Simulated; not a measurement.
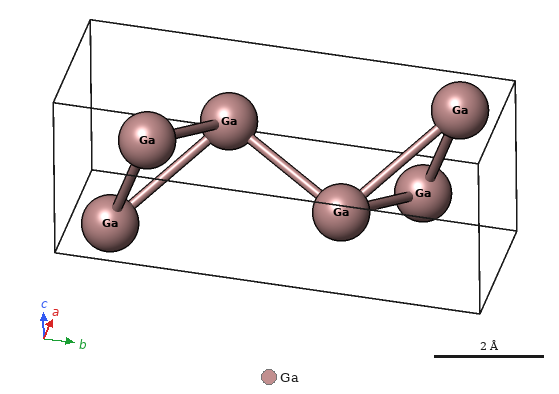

The figure gives a ball-and-stick picture of the atoms, viewed from a general direction. Atoms at the boundary of the conventional unit cell (the box) are drawn once for each face, edge or corner they touch.

Cell constants: a = 2.77 Å, b = 8.05 Å, c = 3.43 Å, α = 90.00°, β = 91.96°, γ = 90.00°.

Determine the atoms per cell.

4 (gallium), counting shared atoms by their share.

What are the crystal system and the lattice centring?

Base-centred monoclinic.

Determine the space group.

C2/c (No. 15), with Ga on 4e.

Its origin is a measured structure from the Crystallography Open Database. The cell was then strained or its atoms displaced on purpose. It was run through an electronic-structure code as a DFT input.

The run behind this (2 atoms in its input) needed 48 s of wall time on one thread of Arm Neoverse V2, with a peak memory of 0.92 GiB. The host was shared with other jobs. The program was a development build.
